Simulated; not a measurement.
# ZnCu2SnS4: geometry relaxation (part 2 of 2)

Continued. System: ZnCu2SnS4 (I-4, 8 atoms in the cell). Method: DFT PBE, scalar-relativistic, plane waves, PAW, no spin polarisation; cutoff 420 eV, 10×10×10 k-mesh, Gaussian smearing of 0.01 eV. The structure derives from an entry of the Crystallography Open Database.

Geometry of the input (Å; fractional positions):
```
-2.7171  2.7171  5.4248
2.7171  -2.7171  5.4248
2.7171  2.7171  -5.4248
Zn 0.2500  0.7500  0.5000
Cu 0.0000  0.0000  0.0000
Cu 0.7500  0.2500  0.5000
Sn 0.5000  0.5000  0.0000
S  0.3716  0.8844  0.9996
S  0.1156  0.1152  0.4872
S  0.8848  0.3720  0.0004
S  0.6280  0.6284  0.5128
```

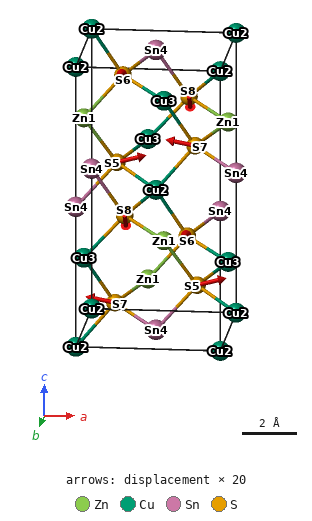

*The starting structure with the displacements (without the part carried along by the change of the cell) as red arrows, magnified 20 times (ball-and-stick view of the cell 2 times as large as that of the calculation, set on its symmetry axes, seen at an oblique angle).*

Over 3 geometry steps the energy falls by 10.7 meV per atom. The largest force component goes from 0.56 to 0.0025 eV/Å. Pressure: 2.06 GPa at the start and −0.01 GPa at the end. The largest moves relative to the cell, 0.057 Å, are those of S5, S6, S7 and S8. Zn and Cu and Sn stay in place. The volume changes by +2.1 %, with a = b 5.434 → 5.471 Å (+0.7 %), c 10.850 → 10.924 Å (+0.7 %). Among the contacts that change: Sn4–S5 2.412 → 2.473 Å, Zn1–S5 2.331 → 2.368 Å, Cu2–S5 2.332 → 2.320 Å. Among the angles that change: Cu2–S7–Cu3 110.7° → 112.9°, Zn1–S7–Sn4 108.1° → 106.0°. The space group stays I-4 (No. 82). A last SCF at the same geometry on a re-selected plane-wave basis shifts the energy by −0.1 meV per atom. (Atoms are counted from 1 in the order of the input.)

```
basis re-selected at this cell: Δ(F+E_penalty+E_count) = -1.123e-3 eV, ΔP = -0.005 GPa vs the last step (what re-selecting the basis moved, of the pressure what is left beyond the Pulay correction that the steps carried, after the strain that the cell walked since its last selection, with what the two solves' SCF thresholds leave and, on support functions, any second-order correction that the steps lacked; it is no measure of the basis error at this ecutwfc). This SCF's stress stands 3.16e-2 GPa from its target on what of the cell is left free (relax.cell.stress_tol is 5.00e-2 GPa) and its largest allowed force component is 2.47e-3 eV/Å (relax.f_tol is 5.00e-3 eV/Å): within both
SCF converged after 9 iterations
Free energy (F): -26205.552203 eV
Harris-Foulkes:  -26205.552203 eV  (|F-HF|=2.18e-11)
Internal energy: -26205.552203 eV  (E = F + TS)
E sigma→0 (E₀):  -26205.552203 eV
Entropy (-TS):   -0.000000 eV (-0.000 meV/atom)
Fermi energy:    7.847424 eV
--- Per-component energies (eV) ---
  E_band       = -1120.441572
  E_kinetic    = 1343.885812
  E_local      = -15069.290182  (includes V_loc(G=0)·N_el)
  E_nonlocal   = 1491.421189
  E_hartree    = 6770.925450
  E_xc         = -1083.275130
  E_vxc        = -723.886113  (∫ρ·V_xc dr)
  E_paw        = -11707.473985  (= ΣΔE_a)
  E_vpaw       = -1704.423121  (= ΣTr[D̂ρ^β])
  E_aug_tail   = 0.000197  (compensation charges beyond the density's cutoff)
  E_ewald      = -7951.745554
  E_smearing   = -0.000000  (= −TS)
  E_closure    = -0.000000  (closes the sum)
  Σ components = -26205.552203   (vs F -26205.552203, Δ=0.00e0)
--- Forces (eV/Å), atoms counted from 1 ---
  atom   1  Zn     0.00000000    -0.00000000     0.00000000
  atom   2  Cu    -0.00000000    -0.00000000     0.00000000
  atom   3  Cu    -0.00000000     0.00000000     0.00000000
  atom   4  Sn    -0.00000000     0.00000000     0.00000000
  atom   5  S      0.00061543    -0.00216924     0.00246655
  atom   6  S     -0.00216924    -0.00061543    -0.00246655
  atom   7  S     -0.00061543     0.00216924     0.00246655
  atom   8  S      0.00216924     0.00061543    -0.00246655
  max |Σ_I F_I| component: 6.42e-17 eV/Å
--- Stress (GPa, compression-positive) ---
       -0.031638      -0.000000      -0.000000
        0.000000      -0.031638      -0.000000
       -0.000000      -0.000000       0.029692
  P = ⅓ Tr σ = -0.0112 GPa (-0.112 kbar)
--- Band table (eV; the first three rows and the last of 144) ---
  k-point 0: bands = ["-103.8480", "-103.8310", "-61.3024", "-61.2393", "-61.2393", "-61.2155", "-61.2155", "-61.2039", "-14.4455", "-14.4416", "-14.4416", "-14.3757", "-14.3710", "-6.5741", "-5.1512", "-5.1386", "-5.1386", "-0.1358", "0.7283", "0.7950", "0.7950", "0.7953", "0.8968", "2.1893", "2.7681", "2.9541", "3.4465", "3.4586", "3.4586", "4.0736", "4.0736", "4.5463", "4.5463", "4.5766", "5.6910", "5.7901", "5.9736", "6.2128", "6.2332", "6.2332", "6.4002", "7.7611", "7.7611", "7.8252", "7.8697", "9.7658", "10.4843", "11.4403", "11.4403", "12.6138", "12.7948", "13.0791", "13.0791"]
  k-point 1: bands = ["-103.8480", "-103.8310", "-61.3024", "-61.2393", "-61.2393", "-61.2155", "-61.2155", "-61.2039", "-14.4456", "-14.4417", "-14.4417", "-14.3756", "-14.3710", "-6.5220", "-5.1878", "-5.1673", "-5.1479", "-0.1039", "0.7330", "0.7797", "0.7873", "0.8099", "0.8998", "2.1624", "2.6688", "2.9447", "3.3235", "3.4436", "3.7512", "4.0102", "4.0934", "4.4423", "4.5653", "4.6410", "5.7449", "5.8267", "5.9952", "6.1003", "6.1951", "6.3436", "6.4646", "7.2200", "7.7068", "7.7409", "8.3997", "10.0081", "10.6661", "11.3749", "11.4496", "12.5644", "12.8093", "13.0154", "13.2289"]
  k-point 2: bands = ["-103.8480", "-103.8310", "-61.3024", "-61.2393", "-61.2393", "-61.2155", "-61.2155", "-61.2039", "-14.4458", "-14.4418", "-14.4417", "-14.3753", "-14.3709", "-6.3735", "-5.3059", "-5.2401", "-5.1534", "-0.0607", "0.7383", "0.7670", "0.7828", "0.8290", "0.8988", "2.0163", "2.4830", "3.0631", "3.1390", "3.5053", "3.9913", "3.9991", "4.1363", "4.2998", "4.6348", "4.7395", "5.8294", "5.9372", "6.0034", "6.0842", "6.1744", "6.4575", "6.5921", "6.8198", "7.4172", "7.6757", "8.7836", "10.4597", "10.9273", "11.3193", "11.5384", "12.4500", "12.7903", "13.1491", "13.3018"]
  k-point 143: bands = ["-103.8481", "-103.8310", "-61.3024", "-61.2393", "-61.2393", "-61.2155", "-61.2155", "-61.2039", "-14.4456", "-14.4414", "-14.4414", "-14.3757", "-14.3710", "-6.0907", "-5.8031", "-5.1521", "-5.1521", "-0.2438", "0.7040", "0.7612", "0.7612", "0.8457", "1.1096", "1.9299", "3.2742", "3.2765", "3.6489", "3.7474", "3.7474", "4.1090", "4.1090", "4.4739", "4.5907", "4.5907", "5.5868", "5.8922", "5.9282", "6.0219", "6.6003", "6.7092", "6.7092", "6.7220", "6.9851", "6.9851", "8.9716", "9.8172", "9.8172", "10.1048", "10.9777", "11.3105", "12.0240", "12.0370", "14.2261"]
--- Relaxed structure (4 steps of the walk, 4 accepted, 1 SCFs on fresh bases) ---
  F+E_penalty+E_count = -26205.55220309 eV   max|allowed force component| = 2.467e-3 eV/Å   (the final SCF, on the basis selected at the relaxed cell)
  cell:  # Å, volume = 163.5034 Å³
    - [-2.7355783187196008, 2.7355783187196008, 5.462210929182131]
    - [2.7355783187196008, -2.7355783187196008, 5.462210929182131]
    - [2.7355783187196008, 2.7355783187196008, -5.462210929182131]
  atoms:
    - { symbol: Zn, position: [0.25000000000000006, 0.75, 0.5] }
    - { symbol: Cu, position: [4.4899425118780975e-20, -7.480932750189952e-20, -3.9902917540225757e-20] }
    - { symbol: Cu, position: [0.75, 0.25000000000000006, 0.5] }
    - { symbol: Sn, position: [0.5, 0.5, -3.990291754023189e-20] }
    - { symbol: S, position: [0.3711002214015166, 0.8956013552603501, 1.0079414306102235] }
    - { symbol: S, position: [0.10439864473965005, 0.11234007534987323, 0.47549886614116665] }
    - { symbol: S, position: [0.8876599246501267, 0.36315879079129343, -0.007941430610223177] }
    - { symbol: S, position: [0.6368412092087068, 0.6288997785984836, 0.5245011338588335] }
```

**Trajectory as extended XYZ (Å, eV, eV/Å), 5 frames, from step=1 to step=5**
```
8
Lattice="-2.7171 2.7171 5.4248 2.7171 -2.7171 5.4248 2.7171 2.7171 -5.4248" Properties=species:S:1:pos:R:3:forces:R:3 step=1 energy=-26205.46515 pressure_GPa=2.06
Zn    2.7171    0.0000    2.7124    0.0000   0.0000   0.0000
Cu    0.0000    0.0000    0.0000    0.0000   0.0000   0.0000
Cu    0.0000    2.7171    2.7124    0.0000   0.0000   0.0000
Sn    0.0000    0.0000    5.4248    0.0000   0.0000   0.0000
S     4.1093    1.3227    1.3910    0.5585  -0.1618   0.2049
S     1.3227    1.3249   -1.3910   -0.1618  -0.5585  -0.2049
S    -1.3922    1.3944    6.8158   -0.5585   0.1618   0.2049
S     1.3944    1.3922    4.0338    0.1618   0.5585  -0.2049
8
Lattice="-2.7358 2.7358 5.4558 2.7358 -2.7358 5.4558 2.7358 2.7358 -5.4558" Properties=species:S:1:pos:R:3:forces:R:3 step=2 energy=-26205.54370 pressure_GPa=0.15
Zn    2.7358    0.0000    2.7279    0.0000   0.0000   0.0000
Cu    0.0000    0.0000    0.0000    0.0000   0.0000   0.0000
Cu    0.0000    2.7358    2.7279    0.0000   0.0000   0.0000
Sn    0.0000    0.0000    5.4558    0.0000   0.0000   0.0000
S     4.1728    1.3179    1.4152    0.1729   0.0389  -0.0321
S     1.3179    1.2988   -1.4152    0.0389  -0.1729   0.0321
S    -1.4370    1.4179    6.8711   -0.1729  -0.0389  -0.0321
S     1.4179    1.4370    4.0406   -0.0389   0.1729   0.0321
8
Lattice="-2.7376 2.7376 5.4631 2.7376 -2.7376 5.4631 2.7376 2.7376 -5.4631" Properties=species:S:1:pos:R:3:forces:R:3 step=3 energy=-26205.55050 pressure_GPa=-0.10
Zn    2.7376    0.0000    2.7316    0.0000   0.0000   0.0000
Cu    0.0000    0.0000    0.0000    0.0000   0.0000   0.0000
Cu    0.0000    2.7376    2.7316    0.0000   0.0000   0.0000
Sn    0.0000    0.0000    5.4631    0.0000   0.0000   0.0000
S     4.1907    1.3220    1.4143    0.0366   0.0119  -0.0054
S     1.3220    1.2844   -1.4143    0.0119  -0.0366   0.0054
S    -1.4532    1.4155    6.8774   -0.0366  -0.0119  -0.0054
S     1.4155    1.4532    4.0489   -0.0119   0.0366   0.0054
8
Lattice="-2.7356 2.7356 5.4622 2.7356 -2.7356 5.4622 2.7356 2.7356 -5.4622" Properties=species:S:1:pos:R:3:forces:R:3 step=4 energy=-26205.55108 pressure_GPa=-0.01
Zn    2.7356    0.0000    2.7311    0.0000   0.0000   0.0000
Cu    0.0000    0.0000    0.0000    0.0000   0.0000   0.0000
Cu    0.0000    2.7356    2.7311    0.0000   0.0000   0.0000
Sn    0.0000    0.0000    5.4622    0.0000   0.0000   0.0000
S     4.1921    1.3225    1.4134    0.0008  -0.0022   0.0025
S     1.3225    1.2790   -1.4134   -0.0022  -0.0008  -0.0025
S    -1.4565    1.4131    6.8756   -0.0008   0.0022   0.0025
S     1.4131    1.4565    4.0488    0.0022   0.0008  -0.0025
8
Lattice="-2.7356 2.7356 5.4622 2.7356 -2.7356 5.4622 2.7356 2.7356 -5.4622" Properties=species:S:1:pos:R:3:forces:R:3 step=5 energy=-26205.55220 pressure_GPa=-0.01
Zn    2.7356    0.0000    2.7311    0.0000   0.0000   0.0000
Cu    0.0000    0.0000    0.0000    0.0000   0.0000   0.0000
Cu    0.0000    2.7356    2.7311    0.0000   0.0000   0.0000
Sn    0.0000    0.0000    5.4622    0.0000   0.0000   0.0000
S     4.1921    1.3225    1.4134    0.0006  -0.0022   0.0025
S     1.3225    1.2790   -1.4134   -0.0022  -0.0006  -0.0025
S    -1.4565    1.4131    6.8756   -0.0006   0.0022   0.0025
S     1.4131    1.4565    4.0488    0.0022   0.0006  -0.0025
```

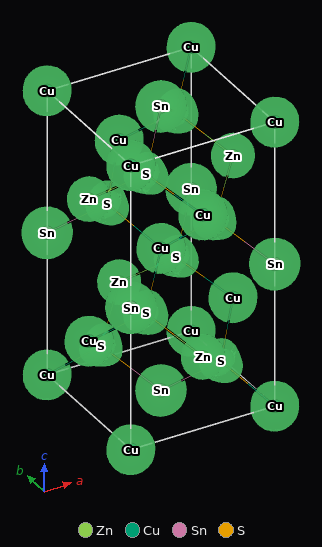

*Isosurface of the valence charge density (pseudo) at 1 e/Å³ (green), seen at an oblique angle. Sticks mark near contacts. The outline is the cell set on symmetry axes.*

At this value the density breaks into separate islands; it holds about 60 % of the electrons treated as valence (semicore included). It is pinched off along the Cu–S (2.32 Å), Zn–S (2.37 Å) and Sn–S (2.47 Å) contacts. On the grid the lowest density along these lines, outside the cores, is 0.48 e/Å³ (Cu–S, 2.32 Å), 0.45 e/Å³ (Zn–S, 2.37 Å) and 0.52 e/Å³ (Sn–S, 2.47 Å). The plotted fields are those of the smooth pseudo-waves, so they aren't physical inside the PAW spheres.

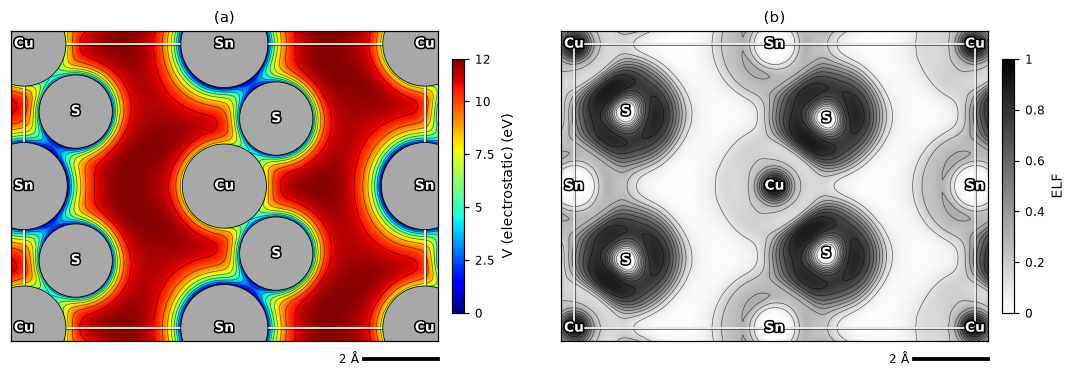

*(a) electrostatic potential energy of an electron; (b) ELF on the (110) plane of the conventional cell. Grey discs, where drawn, cover atomic cores.*

Cu–S (2.32 Å): the ELF is about 0.45 at the midpoint. Sn–S (2.47 Å): the ELF is about 0.55 at the midpoint. The strong features right at Cu lie inside the PAW spheres (semicore, d or f shells) and say nothing about bonding. Outside the cores the potential energy rises away from the atoms and is highest about 2.2 Å from the nearest atoms; outside the discs it spans about 11 eV, and its zero is arbitrary.

Run time: the PBE cell relaxation behind this (8 atoms in its input) took 3.8 min of wall time on 2 threads of Intel Xeon Platinum 8488C (Sapphire Rapids), with a peak memory of 1.2 GiB. Command: `dft run input.yaml --threads 2 --pin off --max-ram 5120MiB --backend cpu --events-out ev --progress --plain --runs-dir out`. The host was shared, so the time is rough. The program was a development build.
